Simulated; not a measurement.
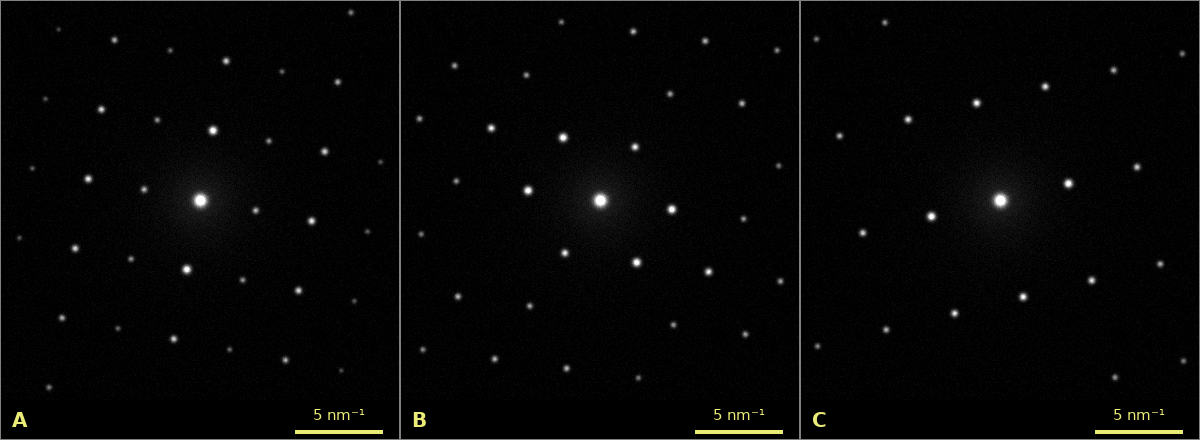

Kinematic electron diffraction patterns (200 kV, B = 0.5 Å², same scale, each along a low-index zone) of three structures of composition Hf, each relaxed at zero pressure with DFT PBEsol, scalar-relativistic, plane waves, PAW.

The structures (standard cells):
1. Im-3m (No. 229), a = 3.490 Å, 2 atoms; started from a database entry (measured or computed)
2. P6/mmm (No. 191), a = 4.919 Å, c = 3.061 Å (hexagonal axes), 3 atoms; started from a database entry (measured or computed)
3. P6_3/mmc (No. 194), a = 3.160 Å, c = 4.998 Å (hexagonal axes), 2 atoms; started from a database entry (measured or computed)

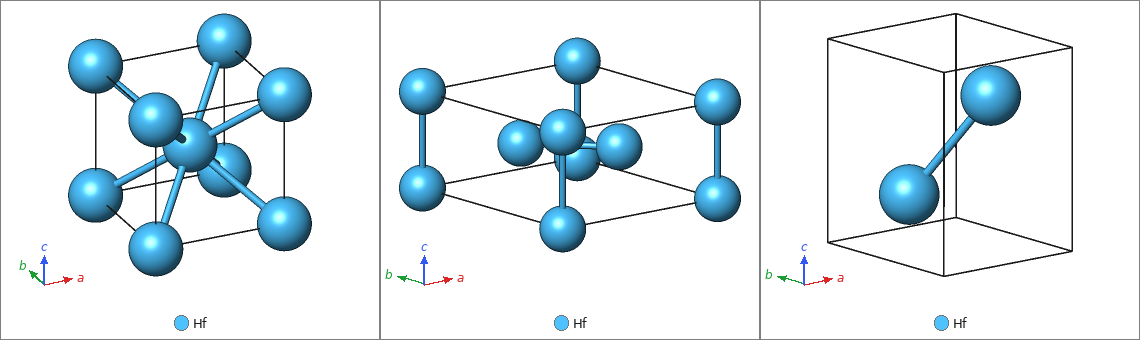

Drawings of the structures 1 to 3, from left to right (each may span several cells).

Q: Which pattern belongs to which structure, and along which zone?

A: A is structure 2 along [210] or an equivalent direction: rectangular net of 0 0 1 at d = 3.06 Å and 1 -2 0 at d = 2.46 Å, 90.0° apart. B is structure 3 along [101] or an equivalent direction: centred rectangular net of 0 1 0 at d = 2.74 Å and 1 0 -1 at d = 2.40 Å, 64.0° apart (some points of this net are extinct or too weak to see). C is structure 1 along [110] or an equivalent direction: rectangular net of 1 -1 0 at d = 2.47 Å and 0 0 2 at d = 1.74 Å, 90.0° apart.

Q: Which structure lies lowest at this level of theory, and by how much?

A: Structure 3 (P6_3/mmc, 21.60 Å³ an atom) is the lowest of these; structure 2 (P6/mmm, 21.38 Å³ an atom) lies about 34 meV an atom higher; structure 1 (Im-3m, 21.25 Å³ an atom) lies about 170 meV an atom higher. These are static energies at 0 K; other structures, not shown, may lie lower still.

Timing: 3 timed runs behind this (PBEsol cell relaxation) took 44 s to 3.1 min of wall time each, on one thread (processor not recorded). The program was a development build.
